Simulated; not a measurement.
Input file:

```
crystal:
  lattice:
    - [-5.0654257622, 5.0654257622, 5.0654257622]
    - [5.0654257622, -5.0654257622, 5.0654257622]
    - [5.0654257622, 5.0654257622, -5.0654257622]
  atoms:
    - { symbol: Si, position: [0.125, 0.75, 0.875] }
    - { symbol: Si, position: [0.75, 0.375, 0.625] }
    - { symbol: Si, position: [0.625, 0.375, 0.25] }
    - { symbol: Si, position: [0.75, 0.875, 0.125] }
    - { symbol: Si, position: [0.125, 0.875, 0.25] }
    - { symbol: Si, position: [0.25, 0.125, 0.875] }
    - { symbol: Si, position: [0.875, 0.125, 0.75] }
    - { symbol: Si, position: [0.375, 0.625, 0.75] }
    - { symbol: Si, position: [0.375, 0.25, 0.625] }
    - { symbol: Si, position: [0.875, 0.25, 0.125] }
    - { symbol: Si, position: [0.25, 0.625, 0.375] }
    - { symbol: Si, position: [0.625, 0.75, 0.375] }
    - { symbol: O, position: [0.31454686, 0.40727343, 0.65727343] }
    - { symbol: O, position: [0.34272657, 0.68545314, 0.59272657] }
    - { symbol: O, position: [0.25, 0.65727343, 0.84272657] }
    - { symbol: O, position: [0.40727343, 0.25, 0.09272657] }
    - { symbol: O, position: [0.15727343, 0.90727343, 0.81454686] }
    - { symbol: O, position: [0.25, 0.09272657, 0.40727343] }
    - { symbol: O, position: [0.59272657, 0.34272657, 0.68545314] }
    - { symbol: O, position: [0.15727343, 0.75, 0.34272657] }
    - { symbol: O, position: [0.90727343, 0.81454686, 0.15727343] }
    - { symbol: O, position: [0.40727343, 0.65727343, 0.31454686] }
    - { symbol: O, position: [0.75, 0.34272657, 0.15727343] }
    - { symbol: O, position: [0.59272657, 0.75, 0.90727343] }
    - { symbol: O, position: [0.65727343, 0.84272657, 0.25] }
    - { symbol: O, position: [0.34272657, 0.15727343, 0.75] }
    - { symbol: O, position: [0.90727343, 0.59272657, 0.75] }
    - { symbol: O, position: [0.65727343, 0.31454686, 0.40727343] }
    - { symbol: O, position: [0.09272657, 0.40727343, 0.25] }
    - { symbol: O, position: [0.09272657, 0.18545314, 0.84272657] }
    - { symbol: O, position: [0.75, 0.90727343, 0.59272657] }
    - { symbol: O, position: [0.84272657, 0.25, 0.65727343] }
    - { symbol: O, position: [0.18545314, 0.84272657, 0.09272657] }
    - { symbol: O, position: [0.81454686, 0.15727343, 0.90727343] }
    - { symbol: O, position: [0.84272657, 0.09272657, 0.18545314] }
    - { symbol: O, position: [0.68545314, 0.59272657, 0.34272657] }
kpoints:
  mp_grid: { grid: [4, 4, 4] }
scf:
  occupations: { method: fermi_dirac, width: 0.02 }
hamiltonian:
  xc: pbe
  pseudopotentials: { kind: paw }
output:
  forces: true
  stress: true
  populations: true
  efg: { quadrupole_moments_barn: { O: -0.02558 }, contact_densities: true }
  write_density: true
  write_potential: true
  elf: true
  volumetric_format: npy
```

Run with:

```sh
dft run input.yaml --threads 1 --pin off --max-ram 2560MiB --backend cpu --events-out ev --progress --plain --runs-dir out
```

Below, planes, directions and counts refer to the conventional cell (a = 10.13 Å, b = 10.13 Å, c = 10.13 Å, α = 90.00°, β = 90.00°, γ = 90.00°).

Space group Ia-3d; a cell that goes back to a database of computed crystals (as listed there, or changed since), not necessarily the ambient phase; computed pressure about 5 GPa in this cell.

Computed with an electronic-structure code, DFT, PBE, plane-wave PAW, default files, scalar-relativistic.

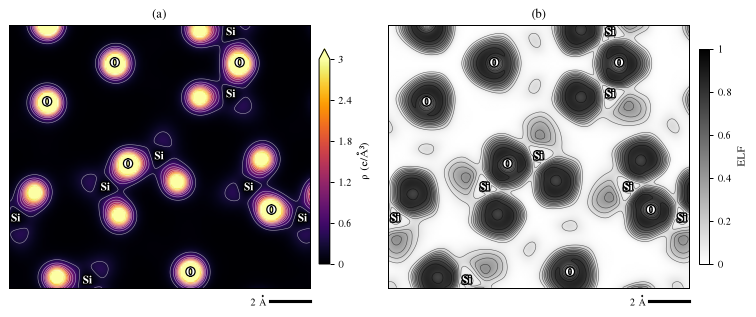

SiO2. (a) valence charge density (pseudo); (b) electron localisation function on the (111) plane of the conventional cell.

Core electrons are frozen (PAW), and the valence fields are smoothed inside the atomic spheres.

Question: What do the fields say about this system?

Answer: The section cuts through Si and O sites. Atoms just off the plane (O, 0.4 Å away) can leave unmarked features too. Si–O (1.61 Å): ρ at the midpoint is about 1.3 e/Å³; the ELF peaks at about 0.85 between the atoms; a polar covalent bond. Between the atoms the lowest density in this plane is 0.003 e/Å³. The ELF also peaks beside O, away from the bonds: lone-pair regions.

Question: Metal or insulator at this level of theory?

Answer: It is gapped, with a Kohn–Sham gap of 5.8 eV on the k-point mesh (the band edges may lie off the mesh, which would make the gap smaller).

Time and hardware: a run of the calculation behind this (36 atoms in its input) took 69 s on one thread of Arm Neoverse V1. The host was shared, so the time is rough. The program was a development build.
